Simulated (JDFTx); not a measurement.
**Run report: Ru, geometry relaxation (part 2 of 2)**

Ru (2 atoms in the cell); Kohn-Sham DFT of a periodic cell, PBE, PseudoDojo-SR-PBE-0.5-stringent, no spin polarisation (JDFTx 1.7.0 (patched build)); cutoff 1142.88 eV, 6×6×3 k-mesh, fermi-dirac of 0.05 eV. The structure derives from an entry of the Crystallography Open Database.

Geometry of the input (Å; fractional positions):
```
2.7058  0.0000  0.0000
-1.3529  2.3433  0.0000
0.0000  0.0000  4.2819
Ru 0.6667  0.3333  0.7500
Ru 0.3333  0.6667  0.2500
```

### Log, continued
```
# Strain tensor in Cartesian coordinates:
[   0.00871094            0            0  ]
[            0   0.00871094            0  ]
[            0            0  0.000345151  ]

# Stress tensor in Cartesian coordinates [Eh/a0^3]:
[ -1.33925e-05            0            0  ]
[            0 -1.33925e-05            0  ]
[            0            0  2.25177e-05  ]

# Ionic positions in lattice coordinates:
ion Ru   0.666666666666667   0.333333333333333   0.750000000000000 1
ion Ru   0.333333333333333   0.666666666666667   0.250000000000000 1

# Forces in Cartesian coordinates:
force Ru   0.000000000000000   0.000000000000000  -0.000000000000000 1
force Ru   0.000000000000000   0.000000000000000  -0.000000000000000 1

# Energy components:
   Eewald =     -163.0146440638988281
       EH =       28.7965195971845738
     Eloc =     -114.5554257008203649
      Enl =       15.5855911268056868
      Exc =      -34.1260274709677418
 Exc_core =       11.6458408324158622
       KE =       65.1538073435385030
-------------------------------------
     Etot =     -190.5143383357423090
       TS =        0.0003714352687363
-------------------------------------
        F =     -190.5147097710110415

LatticeMinimize: Iter:   3  F: -190.514709771011042  |grad|_K:  9.661e-04  alpha:  1.000e+00  linmin: -1.000e+00

#--- Lowdin population analysis ---
# oxidation-state Ru +0.088 +0.088

-------- Electronic minimization -----------
Will mix electronic density at each iteration.
	FillingsUpdate:  mu: +0.850478566  nElectrons: 32.000000
	FillingsUpdate:  mu: +0.850241472  nElectrons: 32.000000
SCF: Cycle:  0   F: -190.514714419437922   dF: -5.782e-06   |Residual|: 2.567e-04   |deigs|: 6.287e-06
	FillingsUpdate:  mu: +0.850249916  nElectrons: 32.000000
SCF: Cycle:  1   F: -190.514714558972798   dF: -1.395e-07   |Residual|: 9.927e-05   |deigs|: 1.035e-05
	FillingsUpdate:  mu: +0.850253765  nElectrons: 32.000000
SCF: Cycle:  2   F: -190.514714582644075   dF: -2.367e-08   |Residual|: 2.753e-05   |deigs|: 5.074e-06
	FillingsUpdate:  mu: +0.850252870  nElectrons: 32.000000
SCF: Cycle:  3   F: -190.514714587463686   dF: -4.820e-09   |Residual|: 9.629e-06   |deigs|: 2.981e-06
	FillingsUpdate:  mu: +0.850252984  nElectrons: 32.000000
SCF: Cycle:  4   F: -190.514714588587537   dF: -1.124e-09   |Residual|: 2.666e-06   |deigs|: 2.519e-06
	FillingsUpdate:  mu: +0.850253043  nElectrons: 32.000000
SCF: Cycle:  5   F: -190.514714588876132   dF: -2.886e-10   |Residual|: 1.390e-06   |deigs|: 2.471e-06
	FillingsUpdate:  mu: +0.850253067  nElectrons: 32.000000
SCF: Cycle:  6   F: -190.514714588947669   dF: -7.154e-11   |Residual|: 3.418e-07   |deigs|: 2.457e-06
SCF: Converged (|Delta E|<1.000000e-09 for 2 iters).

Setting wave functions to eigenvectors of Hamiltonian
# Lattice vectors:
R =
[      5.16158     -2.58079            0  ]
[            0      4.47006            0  ]
[            0            0      8.08369  ]
unit cell volume = 186.512

# Strain tensor in Cartesian coordinates:
[   0.00945845            0            0  ]
[            0   0.00945845            0  ]
[            0            0  -0.00097974  ]

# Stress tensor in Cartesian coordinates [Eh/a0^3]:
[ -1.07543e-06            0            0  ]
[            0 -1.07543e-06            0  ]
[            0            0  2.22808e-07  ]

# Ionic positions in lattice coordinates:
ion Ru   0.666666666666667   0.333333333333333   0.750000000000000 1
ion Ru   0.333333333333333   0.666666666666667   0.250000000000000 1

# Forces in Cartesian coordinates:
force Ru   0.000000000000000  -0.000000000000000   0.000000000000000 1
force Ru   0.000000000000000   0.000000000000000  -0.000000000000000 1

# Energy components:
   Eewald =     -163.0024239127402552
       EH =       28.8036362128439727
     Eloc =     -114.5746749107212423
      Enl =       15.5855414428893599
      Exc =      -34.1259485256494628
 Exc_core =       11.6458408091447936
       KE =       65.1536760230194716
-------------------------------------
     Etot =     -190.5143528612133537
       TS =        0.0003617277343110
-------------------------------------
        F =     -190.5147145889476690

LatticeMinimize: Iter:   4  F: -190.514714588947669  |grad|_K:  5.048e-05  alpha:  1.000e+00  linmin: -7.276e-01

#--- Lowdin population analysis ---
# oxidation-state Ru +0.088 +0.088

-------- Electronic minimization -----------
Will mix electronic density at each iteration.
	FillingsUpdate:  mu: +0.850253067  nElectrons: 32.000000
	FillingsUpdate:  mu: +0.850140200  nElectrons: 32.000000
SCF: Cycle:  0   F: -190.514714594786199   dF: -1.513e-08   |Residual|: 9.374e-06   |deigs|: 2.357e-06
	FillingsUpdate:  mu: +0.850140673  nElectrons: 32.000000
SCF: Cycle:  1   F: -190.514714597445987   dF: -2.660e-09   |Residual|: 1.354e-05   |deigs|: 2.268e-06
	FillingsUpdate:  mu: +0.850140885  nElectrons: 32.000000
SCF: Cycle:  2   F: -190.514714597588409   dF: -1.424e-10   |Residual|: 1.423e-05   |deigs|: 2.169e-06
	FillingsUpdate:  mu: +0.850140899  nElectrons: 32.000000
SCF: Cycle:  3   F: -190.514714597582781   dF: +5.627e-12   |Residual|: 1.511e-05   |deigs|: 2.258e-06
	FillingsUpdate:  mu: +0.850141040  nElectrons: 32.000000
SCF: Cycle:  4   F: -190.514714597581019   dF: +1.762e-12   |Residual|: 1.617e-05   |deigs|: 3.030e-05
	FillingsUpdate:  mu: +0.850140347  nElectrons: 32.000000
SCF: Cycle:  5   F: -190.514714597447238   dF: +1.338e-10   |Residual|: 2.035e-05   |deigs|: 6.315e-05
	FillingsUpdate:  mu: +0.850139833  nElectrons: 32.000000
SCF: Cycle:  6   F: -190.514714597313997   dF: +1.332e-10   |Residual|: 2.429e-05   |deigs|: 1.060e-05
	FillingsUpdate:  mu: +0.850141270  nElectrons: 32.000000
SCF: Cycle:  7   F: -190.514714597611004   dF: -2.970e-10   |Residual|: 1.394e-05   |deigs|: 8.810e-06
	FillingsUpdate:  mu: +0.850141594  nElectrons: 32.000000
SCF: Cycle:  8   F: -190.514714597662902   dF: -5.190e-11   |Residual|: 1.120e-05   |deigs|: 6.403e-06
SCF: Converged (|Delta E|<1.000000e-09 for 2 iters).

Setting wave functions to eigenvectors of Hamiltonian
# Lattice vectors:
R =
[      5.16188     -2.58094            0  ]
[            0      4.47032            0  ]
[            0            0      8.08359  ]
unit cell volume = 186.531

# Strain tensor in Cartesian coordinates:
[    0.0095169            0            0  ]
[            0    0.0095169            0  ]
[            0            0  -0.00099245  ]

# Stress tensor in Cartesian coordinates [Eh/a0^3]:
[   6.0563e-07            0            0  ]
[            0   6.0563e-07            0  ]
[            0            0  9.59167e-07  ]

# Ionic positions in lattice coordinates:
ion Ru   0.666666666666667   0.333333333333333   0.750000000000000 1
ion Ru   0.333333333333333   0.666666666666667   0.250000000000000 1

# Forces in Cartesian coordinates:
force Ru   0.000000000000000   0.000000000000000   0.000000000000000 1
force Ru   0.000000000000000   0.000000000000000  -0.000000000000000 1

# Energy components:
   Eewald =     -162.9966930253551141
       EH =       28.8062887780074810
     Eloc =     -114.5829416057316905
      Enl =       15.5855091816637632
      Exc =      -34.1258434274999658
 Exc_core =       11.6458408086195870
       KE =       65.1534862374256534
-------------------------------------
     Etot =     -190.5143530528702911
       TS =        0.0003615447926001
-------------------------------------
        F =     -190.5147145976629020

LatticeMinimize: Iter:   5  F: -190.514714597662902  |grad|_K:  4.223e-05  alpha:  1.000e+00  linmin:  5.436e-01

#--- Lowdin population analysis ---
# oxidation-state Ru +0.088 +0.088

-------- Electronic minimization -----------
Will mix electronic density at each iteration.
	FillingsUpdate:  mu: +0.850141594  nElectrons: 32.000000
	FillingsUpdate:  mu: +0.850209397  nElectrons: 32.000000
SCF: Cycle:  0   F: -190.514714597405998   dF: -2.506e-09   |Residual|: 5.980e-06   |deigs|: 3.551e-06
	FillingsUpdate:  mu: +0.850208560  nElectrons: 32.000000
SCF: Cycle:  1   F: -190.514714598845416   dF: -1.439e-09   |Residual|: 1.615e-05   |deigs|: 3.491e-06
	FillingsUpdate:  mu: +0.850209461  nElectrons: 32.000000
SCF: Cycle:  2   F: -190.514714598634356   dF: +2.111e-10   |Residual|: 2.329e-05   |deigs|: 3.689e-06
	FillingsUpdate:  mu: +0.850206414  nElectrons: 32.000000
SCF: Cycle:  3   F: -190.514714599037973   dF: -4.036e-10   |Residual|: 7.054e-06   |deigs|: 6.317e-06
	FillingsUpdate:  mu: +0.850206281  nElectrons: 32.000000
SCF: Cycle:  4   F: -190.514714599060227   dF: -2.225e-11   |Residual|: 5.495e-06   |deigs|: 5.436e-06
SCF: Converged (|Delta E|<1.000000e-09 for 2 iters).

Setting wave functions to eigenvectors of Hamiltonian
# Lattice vectors:
R =
[       5.1618      -2.5809            0  ]
[            0      4.47025            0  ]
[            0            0      8.08336  ]
unit cell volume = 186.52

# Strain tensor in Cartesian coordinates:
[    0.0095005            0            0  ]
[            0    0.0095005            0  ]
[            0            0  -0.00102022  ]

# Stress tensor in Cartesian coordinates [Eh/a0^3]:
[ -2.98237e-07            0            0  ]
[            0 -2.98237e-07            0  ]
[            0            0 -3.39795e-07  ]

# Ionic positions in lattice coordinates:
ion Ru   0.666666666666667   0.333333333333333   0.750000000000000 1
ion Ru   0.333333333333333   0.666666666666667   0.250000000000000 1

# Forces in Cartesian coordinates:
force Ru   0.000000000000000  -0.000000000000000   0.000000000000000 1
force Ru  -0.000000000000000  -0.000000000000000   0.000000000000000 1

# Energy components:
   Eewald =     -162.9999469837964057
       EH =       28.8047506488092360
     Eloc =     -114.5781335820769868
      Enl =       15.5855133722261439
      Exc =      -34.1258928342789787
 Exc_core =       11.6458408080327853
       KE =       65.1535153724425555
-------------------------------------
     Etot =     -190.5143531986416860
       TS =        0.0003614004185419
-------------------------------------
        F =     -190.5147145990602269

LatticeMinimize: Iter:   6  F: -190.514714599060227  |grad|_K:  1.779e-05  alpha:  1.000e+00  linmin:  9.797e-01
LatticeMinimize: Converged (|Delta F|<1.000000e-06 for 2 iters).

#--- Lowdin population analysis ---
# oxidation-state Ru +0.088 +0.088

Dumping 'run.eigStats' ...
	eMin: -1.835310 at state 0 ( [ +0.000000 +0.000000 +0.000000 ] spin 0 )
	HOMO: +0.847206 at state 8 ( [ +0.166667 +0.166667 +0.000000 ] spin 0 )
	mu  : +0.850206
	LUMO: +0.854100 at state 3 ( [ +0.000000 +0.166667 +0.333333 ] spin 0 )
	eMax: +1.530476 at state 2 ( [ +0.000000 +0.166667 +0.000000 ] spin 0 )
	HOMO-LUMO gap: +0.006894
	Optical gap  : +0.014902 at state 3 ( [ +0.000000 +0.166667 +0.333333 ] spin 0 )
Done!
```

### Trajectory as extended XYZ (Å, eV, eV/Å), 7 frames, from step=0 to step=6
```
2
Lattice="2.7058 0.0000 0.0000 -1.3529 2.3433 0.0000 0.0000 0.0000 4.2819" Properties=species:S:1:pos:R:3:forces:R:3 step=0 energy=-5184.15787
Ru    1.3529    0.7811    3.2114    0.0000   0.0000   0.0000
Ru    0.0000    1.5622    1.0705    0.0000   0.0000   0.0000
2
Lattice="2.7097 0.0000 0.0000 -1.3548 2.3467 0.0000 0.0000 0.0000 4.2838" Properties=species:S:1:pos:R:3:forces:R:3 step=1 energy=-5184.16134
Ru    1.3549    0.7822    3.2129    0.0000   0.0000   0.0000
Ru    0.0000    1.5644    1.0710    0.0000   0.0000   0.0000
2
Lattice="2.7268 0.0000 0.0000 -1.3634 2.3614 0.0000 0.0000 0.0000 4.2904" Properties=species:S:1:pos:R:3:forces:R:3 step=2 energy=-5184.16885
Ru    1.3634    0.7871    3.2178    0.0000   0.0000   0.0000
Ru    0.0000    1.5743    1.0726    0.0000   0.0000   0.0000
2
Lattice="2.7294 0.0000 0.0000 -1.3647 2.3637 0.0000 0.0000 0.0000 4.2834" Properties=species:S:1:pos:R:3:forces:R:3 step=3 energy=-5184.16935
Ru    1.3647    0.7879    3.2125    0.0000   0.0000   0.0000
Ru    0.0000    1.5758    1.0708    0.0000   0.0000   0.0000
2
Lattice="2.7314 0.0000 0.0000 -1.3657 2.3655 0.0000 0.0000 0.0000 4.2777" Properties=species:S:1:pos:R:3:forces:R:3 step=4 energy=-5184.16948
Ru    1.3657    0.7885    3.2083    0.0000   0.0000   0.0000
Ru    0.0000    1.5770    1.0694    0.0000   0.0000   0.0000
2
Lattice="2.7315 0.0000 0.0000 -1.3658 2.3656 0.0000 0.0000 0.0000 4.2777" Properties=species:S:1:pos:R:3:forces:R:3 step=5 energy=-5184.16948
Ru    1.3658    0.7885    3.2082    0.0000   0.0000   0.0000
Ru    0.0000    1.5771    1.0694    0.0000   0.0000   0.0000
2
Lattice="2.7315 0.0000 0.0000 -1.3658 2.3656 0.0000 0.0000 0.0000 4.2775" Properties=species:S:1:pos:R:3:forces:R:3 step=6 energy=-5184.16948
Ru    1.3658    0.7885    3.2081    0.0000   0.0000   0.0000
Ru    0.0000    1.5770    1.0694    0.0000   0.0000   0.0000
```

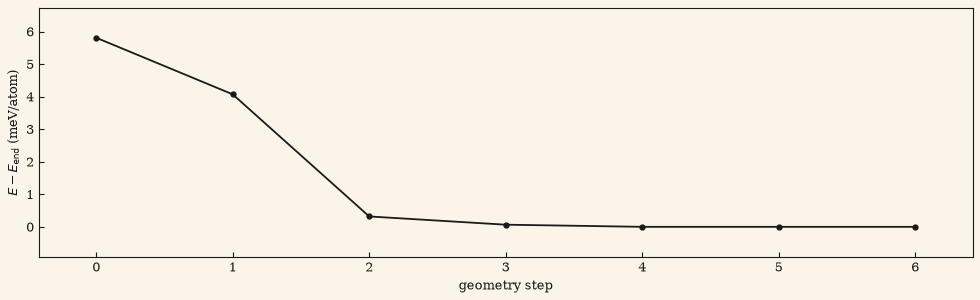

Figure 1. Progress of the relaxation, step by step (steps are counted from 0).

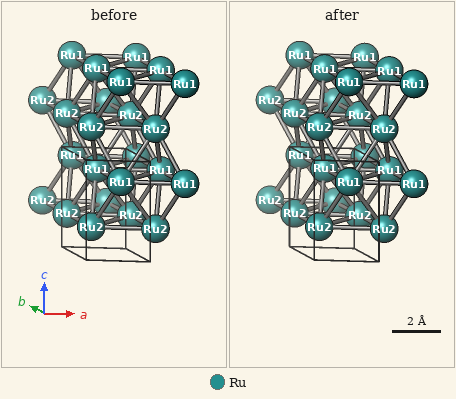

Figure 2. Before (left) and after (right) the relaxation, at one scale (ball-and-stick view of the cell of the calculation, repeated 2 × 3 × 2, seen slightly off an axis). Over 6 geometry steps the energy falls by 5.8 meV per atom. All forces vanish by symmetry, so only the cell relaxes. No atom moves by more than 0.005 Å relative to the cell. Cell: a = b 2.706 → 2.732 Å (+1.0 %), c 4.282 → 4.278 Å (−0.1 %). Volume +1.8 %. Distances before and after: Ru1–Ru1 2.706 → 2.732 Å, Ru1–Ru2 2.650 → 2.657 Å. The space group stays P6_3/mmc (No. 194). (Atoms are counted from 1 in the order of the input.)

### Key numbers

- outcome: converged
- space group (tolerance 0.01 Å): P6₃/mmc (194)
- electrons treated: 32
- free energy: −5184.1695 eV
- Fermi energy: 23.135 eV
- gap on the k-point mesh: none (metallic)
- pressure: 0.01 GPa
- final volume: 27.64 Å³
- largest force (length of the vector) at the end: under 0.001 eV/Å
- final cell: a = 2.732 Å, b = 2.732 Å, c = 4.278 Å, α = 90.00°, β = 90.00°, γ = 120.00°

Points of doubt noted for this run: coarse mesh. The k-point mesh is coarse for a cell of this size, so the results may not be converged.

Hardware: one thread of Arm Neoverse V1. The host was shared with other jobs.
